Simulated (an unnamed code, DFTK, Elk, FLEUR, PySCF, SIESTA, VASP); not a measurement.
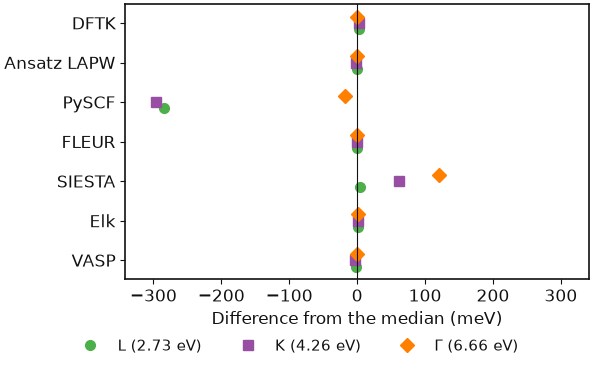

Lowest conduction level at each named k point, counted from the valence-band top at L, for rocksalt RbH, space group Fm-3m (No. 225), 2 atoms in the primitive cell; cubic a = 6.037 Å. Seven programs ran PBEsol (no spin polarisation, no spin-orbit coupling) on the same cell and 8×8×8 k mesh. The plot shows each result less the median of the plane-wave and all-electron runs, which the legend gives.

> How well do the programs agree?

The plane-wave and all-electron programs (DFTK, unnamed-code LAPW, FLEUR, Elk and VASP) agree within 6 meV at these points. PySCF departs by up to −297 meV (at K) and SIESTA departs by up to +121 meV (at Γ).

| program | kind | valence electrons | L (eV) | K (eV) | Γ (eV) |
| --- | --- | --- | --- | --- | --- |
| VASP | plane waves | 10 | 2.728 | 4.254 | 6.656 |
| Elk | all-electron | – | 2.731 | 4.258 | 6.657 |
| SIESTA | local basis | 10 | 2.734 | 4.318 | 6.777 |
| FLEUR | all-electron | – | 2.730 | 4.257 | 6.656 |
| PySCF | local basis | 10 | 2.446 | 3.960 | 6.638 |
| unnamed-code LAPW | all-electron | – | 2.730 | 4.256 | 6.656 |
| DFTK | plane waves | 10 | 2.732 | 4.259 | 6.656 |

Settings. VASP PAW PBE potentials, release 64 (Rb_sv, H), 520 eV cutoff, Fermi-Dirac smearing of 0.05 eV (VASP). all-electron APW+lo, Fermi-Dirac smearing of 0.05 eV (Elk). PseudoDojo 0.4 standard (PBEsol files), Fermi-Dirac smearing of 0.05 eV (SIESTA). all-electron, Fermi-Dirac smearing of 0.05 eV (FLEUR MaX-R8.1 (later development tree)). DZVP-MOLOPT-SR/GTH-PBE (potentials made for PBE), 8×8×8 k mesh in the self-consistent step, Fermi-Dirac smearing of 0.05 eV (PySCF 2.14.0). all-electron LAPW, Fermi-Dirac smearing of 0.05 eV (unnamed code). dojo.nc.sr.pbesol.v0_4_1.standard.upf (PBEsol), 980 eV cutoff, Fermi-Dirac smearing of 0.05 eV (DFTK 0.8.2).

LDA, GGA and most meta-GGA functionals understate gaps. PySCF and SIESTA: the basis of atomic orbitals isn't converged, which shifts gaps and empty levels. VASP: the PAW data sets were made with another functional. PySCF: the potentials were made for another functional.

How long it took:

- DFTK: on 1 thread of an AMD EPYC 7R43 (Zen 3), started by `julia --threads=1 run.jl`.
- unnamed code: 3 s of wall time on 1 thread of an Arm Neoverse V1, started by `dft run input.yaml --threads 1 --pin off --max-ram 3072MiB --backend cpu --events-out ev --progress --plain --runs-dir out`.
- FLEUR: on 1 thread of an Arm Neoverse V1, started by `inpgen -f crystal.txt -profile fastHighL; fleur_MPI`.
- Elk: on 2 threads of an Arm Neoverse N1, started by `OMP_NUM_THREADS=2 elk`.
- VASP: on 1 core of an Intel Xeon 6975P-C (Granite Rapids), started by `mpirun -np 1 vasp_std > vasp.out`.
- PySCF: on 4 threads of an AMD EPYC 7R43 (Zen 3), started by `OMP_NUM_THREADS=4 python -u run.py > log`.
- SIESTA: on 1 thread of an Intel Xeon Platinum 8375C (Ice Lake), started by `siesta < RbH.fdf > RbH.out 2>&1`.

Each run was timed once on a host shared with other jobs, which can slow it. A time includes anything else that the run computed. The unnamed code was a development build.
